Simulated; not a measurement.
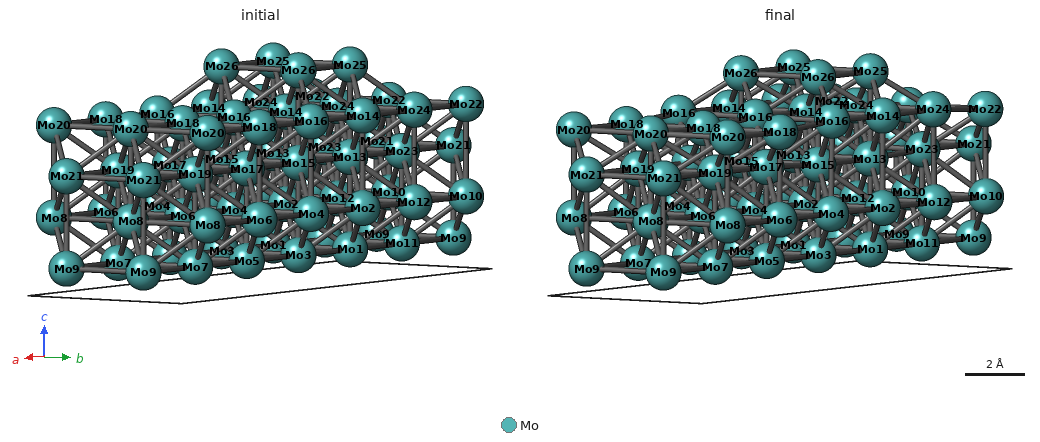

The structure of a slab of composition Mo (cut from the Im-3m phase) before (left) and after (right) a constrained relaxation, at one scale.

Style: ball-and-stick. Shown: the 1 × 2 repeat of the cell, outlined in the plane, without the vacuum (origin shifted), from a free direction.

Case: stripe over 2 of 6 cells, two steps. 12 atoms are held fixed.

These are results of DFT PBE, scalar-relativistic, plane waves, PAW, not measurements. (plane-wave cutoff 420 eV; k-point mesh 2 × 10 × 1; occupations gaussian; smearing width 0.1 eV; no spin polarisation; dipole correction; atoms relaxed in a fixed cell; force threshold 0.02 eV/Å; at most 45 steps)

### Describe what moved and what it gained.

Over 5 accepted moves (6 points after the start) the energy falls by 1.258 eV per cell of the calculation. The largest force component left free by the constraints goes from 1.9 to 0.016 eV/Å. 1 step only repeated the SCF at the same geometry. The largest moves, 0.24 Å, are those of Mo25 and Mo26. Mo26 goes along the normal (−c). The cell stays as it was. Among the contacts that change: Mo16–Mo26 2.737 → 2.543 Å, Mo17–Mo18 2.737 → 2.566 Å, Mo10–Mo22 3.160 → 2.993 Å, Mo8–Mo20 3.160 → 3.010 Å. Cost: 19 min on 4 threads of Intel(R) Xeon(R) Processor @ 2.50GHz (Skylake/Cascade Lake) (shared host), peak memory 5.1 GiB.
